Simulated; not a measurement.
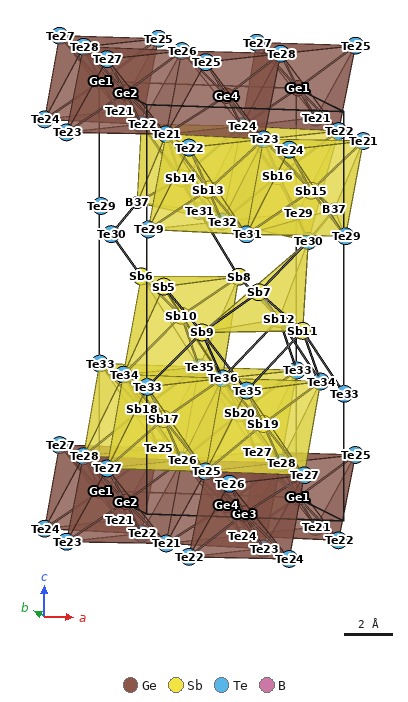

Figure 1. The structure (polyhedral view of the cell of the calculation, seen slightly off an axis; polyhedra are completed across the faces of the cell; atoms are numbered from 1 in the order of the input). An atom can appear more than once, as a periodic image.

# Ge4Sb16BTe16: one change and its effect

System: Ge4Sb16BTe16 (defect cell, 37 atoms in the cell).
Method of run A: DFT PBE, scalar-relativistic, plane waves, PAW, spin-polarised.

The structure derives from a Materials Project entry. Text and figures count atoms from 1; the logs count them from 0 in places.

The input, run A:
```yaml
crystal:
  lattice:
    - [8.668499, 0.0, 0.0]
    - [-4.334249, 7.50714, 0.0]
    - [0.0, 0.0, 17.367316]
  atoms:
    - { symbol: Ge, position: [0.0051555038, -0.0096395698, 0.0008558564] }
    - { symbol: Ge, position: [0.0119434988, 0.4924461219, 0.0019387572] }
    - { symbol: Ge, position: [0.4966933426, 0.0095928578, 0.0090090848] }
    - { symbol: Ge, position: [0.5264255631, 0.5073860335, 0.0019050378] }
    - { symbol: Sb, position: [0.1651404544, 0.3302997617, 0.5396169364] }
    - { symbol: Sb, position: [0.1770387143, 0.8478011372, 0.5352079277] }
    - { symbol: Sb, position: [0.6438019985, 0.3139168245, 0.5346898517] }
    - { symbol: Sb, position: [0.6660206274, 0.8274502124, 0.5436666563] }
    - { symbol: Sb, position: [0.3220878469, 0.1716463325, 0.4392295198] }
    - { symbol: Sb, position: [0.3360074707, 0.6657165483, 0.452330635] }
    - { symbol: Sb, position: [0.8291592453, 0.1578556655, 0.452466649] }
    - { symbol: Sb, position: [0.8308849206, 0.661383233, 0.4527345991] }
    - { symbol: Sb, position: [0.349925568, 0.1551035995, 0.7896561419] }
    - { symbol: Sb, position: [0.328714086, 0.646399774, 0.789527468], spin: 0.2 }
    - { symbol: Sb, position: [0.880482852, 0.1919770419, 0.7938205102], spin: 0.2 }
    - { symbol: Sb, position: [0.8278901342, 0.6809127675, 0.8004692971] }
    - { symbol: Sb, position: [0.1667073316, 0.3359187636, 0.2158225287] }
    - { symbol: Sb, position: [0.1774801413, 0.835222677, 0.2129443008] }
    - { symbol: Sb, position: [0.6708851622, 0.3304782318, 0.2125356824] }
    - { symbol: Sb, position: [0.6724722906, 0.8295212899, 0.2109190374] }
    - { symbol: Te, position: [0.1769484372, 0.3247188, 0.9125811949], spin: 0.2 }
    - { symbol: Te, position: [0.1730658269, 0.8293207064, 0.9080263626] }
    - { symbol: Te, position: [0.6725029409, 0.3298781331, 0.9080725136] }
    - { symbol: Te, position: [0.6812634049, 0.8268505331, 0.9116177651] }
    - { symbol: Te, position: [0.3386895109, 0.1624412101, 0.1004446584] }
    - { symbol: Te, position: [0.3378527538, 0.6628749241, 0.0990638264] }
    - { symbol: Te, position: [0.8378484422, 0.1624286984, 0.0993884823] }
    - { symbol: Te, position: [0.8387333529, 0.6610627269, 0.101022729] }
    - { symbol: Te, position: [0.0093027178, 0.0033449475, 0.695371135] }
    - { symbol: Te, position: [-0.0494040843, 0.5443042535, 0.6519814144], spin: 0.2 }
    - { symbol: Te, position: [0.5036875621, -0.0096698434, 0.6924005184] }
    - { symbol: Te, position: [0.5011628293, 0.4940190571, 0.6947685955] }
    - { symbol: Te, position: [0.0012700081, -0.0044626114, 0.3108058165] }
    - { symbol: Te, position: [0.0021106477, 0.4986999056, 0.3121731775] }
    - { symbol: Te, position: [0.5058896829, -0.0037397371, 0.3103174064] }
    - { symbol: Te, position: [0.5036756451, 0.4985165988, 0.3113063449] }
    - { symbol: B, position: [0.0618006334, 0.4560061531, 0.7362239686], spin: 0.2 }
magnetization:
  spin_polarized: true
basis:
  ecutwfc: 420
  fft_grid_basis: typed
kpoints:
  mp_grid: { grid: [3, 3, 1] }
hamiltonian:
  xc: pbe
  pseudopotentials: { kind: paw }
scf:
  occupations: { method: gaussian, width: 0.05 }
output:
  forces: true
  stress: false
  eigenvalues: true
  bader: true
  write_density: true
  volumetric_format: npy
  populations: true
```

Command:
```bash
dft run input.yaml --threads 8 --pin off --max-ram 16384MiB --backend cpu --events-out ev --progress --plain --runs-dir out
```

Hardware: 8 threads of Intel Xeon (Granite Rapids), 32 GiB of memory available, shared host.

Output, shortened to warnings, some set-up lines, iterations and results (run A):
```
WARN: the starting moments were not kept: the SCF closed with an absolute magnetisation of 1.2e-4 μB, where they sum to 1 μB in size (5 sites). That is at most 0.1 of that sum. Measured as dr2_m measures the in/out step, that magnetisation stands 3.3e-10 eV from none, at or under the dr2_threshold of 1.0e-7 eV: it is no larger than a step whose dr2_m would equal this threshold. The system may …
Basis set: ecut = 420 eV, 22121 PW (Γ), exchange–correlation on 120×120×240 points (8 copies of the dense FFT grid, shifted against one another)
Symmetry: 1 space group operations
k-points: 5 of 9 (time reversal used)
Initial density: superposition of atomic densities (chi_scale 0.1, normalization cell)
[...]
SCF iter   1: F=—  HF=-232768.977271 eV  |F-HF|=—  |Δ(HF+E_count)|=         —  Δρ=1.11e-2 (↑1.10e-2 ↓1.11e-2)  dr2=1.32e1  dr2_m=1.15e-1  M=0.302 μB ∫|m|=0.317 μB  β_m=0.30  …
SCF iter   2: F=—  HF=-232767.902752 eV  |F-HF|=—  |Δ(HF+E_count)|=    1.07e0  Δρ=7.54e-3 (↑7.28e-3 ↓7.54e-3)  dr2=4.69e0  dr2_m=6.00e-2  M=0.058 μB ∫|m|=0.130 μB  β_m=0.30  …
SCF iter   3: F=—  HF=-232767.307887 eV  |F-HF|=—  |Δ(HF+E_count)|=   5.95e-1  Δρ=3.84e-3 (↑3.64e-3 ↓3.84e-3)  dr2=9.47e-1  dr2_m=3.06e-2  M=0.019 μB ∫|m|=0.098 μB  β_m=0.30  …
SCF iter   4: F=—  HF=-232767.242226 eV  |F-HF|=—  |Δ(HF+E_count)|=   6.57e-2  Δρ=1.89e-3 (↑1.89e-3 ↓1.85e-3)  dr2=1.13e-1  dr2_m=1.53e-2  M=0.018 μB ∫|m|=0.077 μB  β_m=0.30  …
SCF iter   5: F=—  HF=-232767.241562 eV  |F-HF|=—  |Δ(HF+E_count)|=   6.63e-4  Δρ=1.28e-3 (↑1.28e-3 ↓1.24e-3)  dr2=4.26e-2  dr2_m=7.74e-3  M=0.014 μB ∫|m|=0.062 μB  β_m=0.30  …
[... 6 lines ...]
SCF iter  12: F=—  HF=-232767.252909 eV  |F-HF|=—  |Δ(HF+E_count)|=   4.27e-4  Δρ=7.83e-6 (↑7.83e-6 ↓7.55e-6)  dr2=6.93e-5  dr2_m=8.31e-8  M=-0.000 μB ∫|m|=0.001 μB  β_m=0.78 …
SCF iter  13: F=—  HF=-232767.252907 eV  |F-HF|=—  |Δ(HF+E_count)|=   2.67e-6  Δρ=2.43e-6 (↑2.36e-6 ↓2.43e-6)  dr2=6.02e-7  dr2_m=2.40e-8  M=-0.000 μB ∫|m|=0.001 μB  β_m=0.80 …
SCF iter  14: F=—  HF=-232767.252907 eV  |F-HF|=—  |Δ(HF+E_count)|=   2.03e-7  Δρ=1.07e-6 (↑1.07e-6 ↓9.32e-7)  dr2=4.06e-8  dr2_m=5.30e-9  M=-0.000 μB ∫|m|=0.000 μB  β_m=0.90 …
SCF iter  15: F=-232767.252907 eV  HF=-232767.252907 eV  |F-HF|=7.07e-9  |Δ(HF+E_count)|=   6.09e-8  Δρ=3.96e-7 (↑3.96e-7 ↓3.71e-7)  dr2=1.53e-8  dr2_m=4.51e-10  M=-0.000 μB …
SCF 1 converged in 15 iterations: F = -232767.252907 eV  dr2 = 1.53e-8
WARN: the starting moments were not kept: the SCF closed with an absolute magnetisation of 1.2e-4 μB, where they sum to 1 μB in size (5 sites). That is at most 0.1 of that sum. Measured as dr2_m measures the in/out step, that magnetisation stands 3.3e-10 eV from none, at or under the dr2_threshold …
SCF converged after 15 iterations
Magnetization: -0.0000 μB (277.5000 up, 277.5000 down)
Absolute magnetization: 0.0001 μB (∫|ρ↑−ρ↓|, with the PAW one-centre terms)
Spin contamination: 0.0000 ħ² per cell (⟨S²⟩ above its minimum at these occupations)
[...]
```

Run B used a changed input.

The two runs side by side:

| quantity | run A | run B |
| --- | --- | --- |
| outcome | converged | converged |
| free energy per atom (eV) | −6291.0068 | −6291.2565 |
| energy per atom, smearing taken to zero (eV) | −6291.0067 | −6291.2562 |
| gap on the mesh (eV) | 0.00 | 0.00 |
| net moment of the cell (μB) | 0.00 | 0.00 |
| absolute moment of the cell (μB) | 0.00 | 0.00 |
| largest force (eV/Å) | 0.046 | 0.151 |
| SCF iterations | 15 | 16 |
| irreducible k-points | 5 | 5 |
| plane waves at Γ | 22121 | 22121 |
| wall time (shared host) | 2 min | 2.1 min |

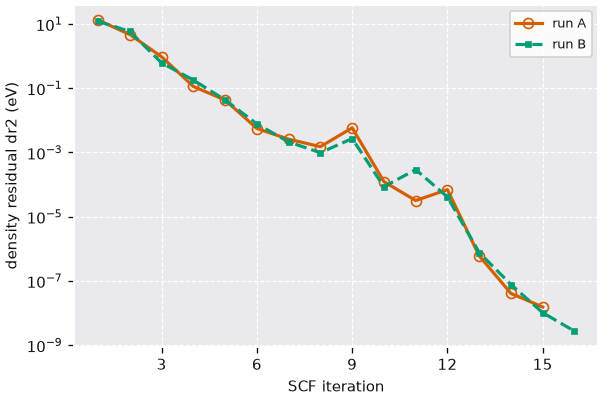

Figure 2. Convergence of the two runs: density residual dr2 against the SCF iteration. Run A takes 15 iterations in all, and run B takes 16.

What was changed in the input?

The change (lines with − go, lines with + come):
```diff
+total_charge: 1
```

The total energies belong to different systems, so their difference says nothing on which is more stable or more accurate. The largest force goes from 0.046 to 0.151 eV/Å. A charged cell is computed with a uniform neutralising background, so its energy and pressure depend on the cell and aren't those of a real crystal. The SCF takes 16 iterations against 15.

Output, shortened to warnings, some set-up lines, iterations and results (run B):
```
WARN: the starting moments were not kept: the SCF closed with an absolute magnetisation of 6.6e-5 μB, where they sum to 1 μB in size (5 sites). That is at most 0.1 of that sum. Measured as dr2_m measures the in/out step, that magnetisation stands 7.7e-11 eV from none, at or under the dr2_threshold of 1.0e-7 eV: it is no larger than a step whose dr2_m would equal this threshold. The system may …
Basis set: ecut = 420 eV, 22121 PW (Γ), exchange–correlation on 120×120×240 points (8 copies of the dense FFT grid, shifted against one another)
Symmetry: 1 space group operations
k-points: 5 of 9 (time reversal used)
Initial density: superposition of atomic densities (chi_scale 0.1, normalization cell)
[...]
SCF iter   1: F=—  HF=-232778.144326 eV  |F-HF|=—  |Δ(HF+E_count)|=         —  Δρ=1.10e-2 (↑1.04e-2 ↓1.10e-2)  dr2=1.21e1  dr2_m=1.16e-1  M=0.211 μB ∫|m|=0.238 μB  β_m=0.30  …
SCF iter   2: F=—  HF=-232777.213541 eV  |F-HF|=—  |Δ(HF+E_count)|=   9.31e-1  Δρ=7.74e-3 (↑7.20e-3 ↓7.74e-3)  dr2=5.83e0  dr2_m=5.98e-2  M=0.074 μB ∫|m|=0.126 μB  β_m=0.30  …
SCF iter   3: F=—  HF=-232776.510487 eV  |F-HF|=—  |Δ(HF+E_count)|=   7.03e-1  Δρ=3.34e-3 (↑3.13e-3 ↓3.34e-3)  dr2=6.13e-1  dr2_m=3.00e-2  M=0.075 μB ∫|m|=0.105 μB  β_m=0.30  …
SCF iter   4: F=—  HF=-232776.478113 eV  |F-HF|=—  |Δ(HF+E_count)|=   3.24e-2  Δρ=2.06e-3 (↑2.04e-3 ↓2.06e-3)  dr2=1.79e-1  dr2_m=1.51e-2  M=0.063 μB ∫|m|=0.088 μB  β_m=0.30  …
SCF iter   5: F=—  HF=-232776.478943 eV  |F-HF|=—  |Δ(HF+E_count)|=   8.29e-4  Δρ=1.25e-3 (↑1.25e-3 ↓1.15e-3)  dr2=4.30e-2  dr2_m=7.62e-3  M=0.054 μB ∫|m|=0.074 μB  β_m=0.30  …
[... 7 lines ...]
SCF iter  13: F=—  HF=-232776.489716 eV  |F-HF|=—  |Δ(HF+E_count)|=   5.79e-8  Δρ=2.77e-6 (↑2.77e-6 ↓2.47e-6)  dr2=7.62e-7  dr2_m=2.83e-8  M=0.001 μB ∫|m|=0.001 μB  β_m=0.79  …
SCF iter  14: F=—  HF=-232776.489717 eV  |F-HF|=—  |Δ(HF+E_count)|=   4.03e-7  Δρ=1.06e-6 (↑1.06e-6 ↓9.87e-7)  dr2=7.69e-8  dr2_m=4.12e-9  M=0.000 μB ∫|m|=0.000 μB  β_m=0.81  …
SCF iter  15: F=—  HF=-232776.489717 eV  |F-HF|=—  |Δ(HF+E_count)|=   4.00e-8  Δρ=3.93e-7 (↑3.79e-7 ↓3.93e-7)  dr2=1.02e-8  dr2_m=6.69e-10  M=0.000 μB ∫|m|=0.000 μB  β_m=0.89 …
SCF iter  16: F=-232776.489717 eV  HF=-232776.489717 eV  |F-HF|=1.31e-9  |Δ(HF+E_count)|=   8.79e-9  Δρ=1.52e-7 (↑1.52e-7 ↓1.46e-7)  dr2=2.72e-9  dr2_m=6.10e-11  M=0.000 μB …
SCF 1 converged in 16 iterations: F = -232776.489717 eV  dr2 = 2.72e-9
WARN: the starting moments were not kept: the SCF closed with an absolute magnetisation of 6.6e-5 μB, where they sum to 1 μB in size (5 sites). That is at most 0.1 of that sum. Measured as dr2_m measures the in/out step, that magnetisation stands 7.7e-11 eV from none, at or under the dr2_threshold …
SCF converged after 16 iterations
Magnetization: 0.0000 μB (277.0000 up, 277.0000 down)
Absolute magnetization: 0.0001 μB (∫|ρ↑−ρ↓|, with the PAW one-centre terms)
Spin contamination: 0.0000 ħ² per cell (⟨S²⟩ above its minimum at these occupations)
[...]
```

For both runs: Warnings: starting moments were lost or changed. For run B: The cell is charged and computed with a neutralising background, so its energy and pressure depend on the cell and aren't those of a real crystal.
